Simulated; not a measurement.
A periodic structure is given below.

```
Cu I
1.0
     4.09475    0.00000    0.00000
    -2.04738    3.54616    0.00000
     0.00000    0.00000    7.21000
Cu I
2 2
Direct
  0.66667 0.33333 0.59264
  0.33333 0.66667 0.40736
  0.33333 0.66667 0.76450
  0.66667 0.33333 0.23550
```

> What does this file describe?

It has the composition CuI. It takes space group P-3m1 (No. 164) on a primitive hexagonal lattice. The cell comprises 2 formula units: 2 Cu, 2 I. The polyhedra are CuI4 tetrahedra; they share corners and edges. Each Cu is bonded to four I in a distorted tetrahedral arrangement at 2.57 to 2.67 Å. Each I atom has four Cu at 2.57 to 2.67 Å around it. Some metal-metal contacts may not be counted. The contacts within bonding distance build CuI layers parallel to (001).

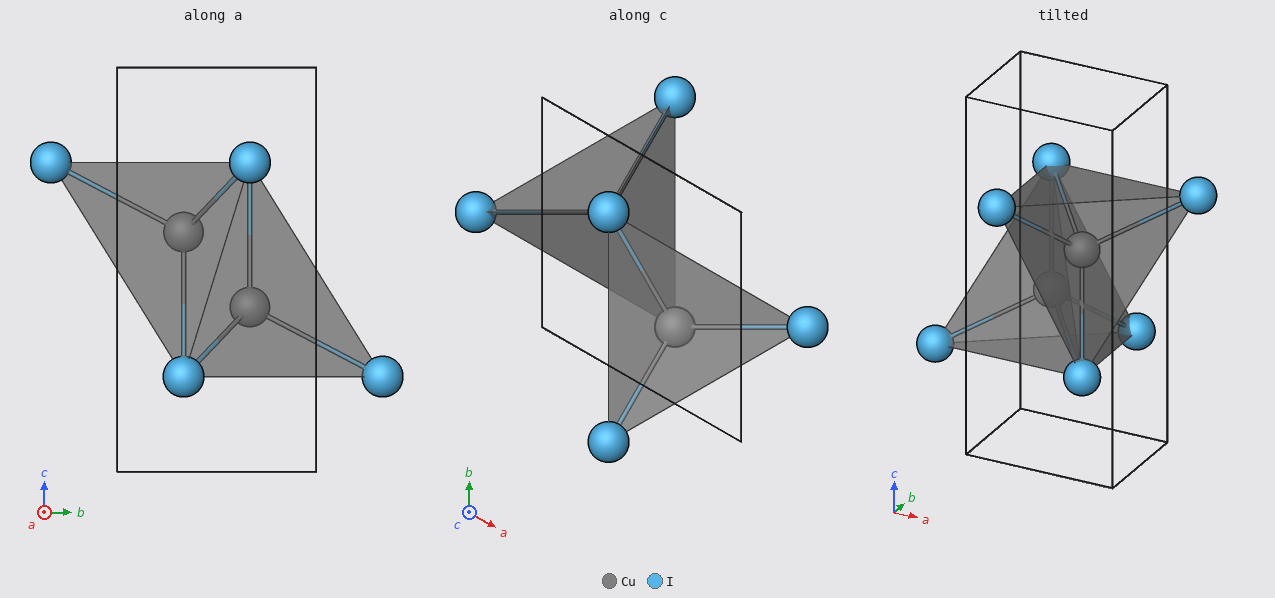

Shown here is a polyhedral view of the crystal, taken along the a axis, along the c axis and slightly off an axis. The conventional unit cell is outlined; an atom on or near a face, edge or corner is repeated at each equivalent position. A few atoms beyond the faces are included. Colours: copper grey, iodine blue.

The starting point was a structure listed in the Materials Project. Relaxation method: DFT, r2SCAN+rVV10, plane waves, PAW.

The r2SCAN+rVV10 relaxation behind this (4 atoms in its input) took 2 min on 2 threads of Intel Xeon Platinum 8259CL (Skylake/Cascade Lake), with a peak memory of 0.86 GiB. The command was `dft run input.yaml --threads 2 --pin off --max-ram 2211MiB --backend cpu --events-out ev --progress --plain --runs-dir out`. The host was shared with other jobs. The program was a development build.
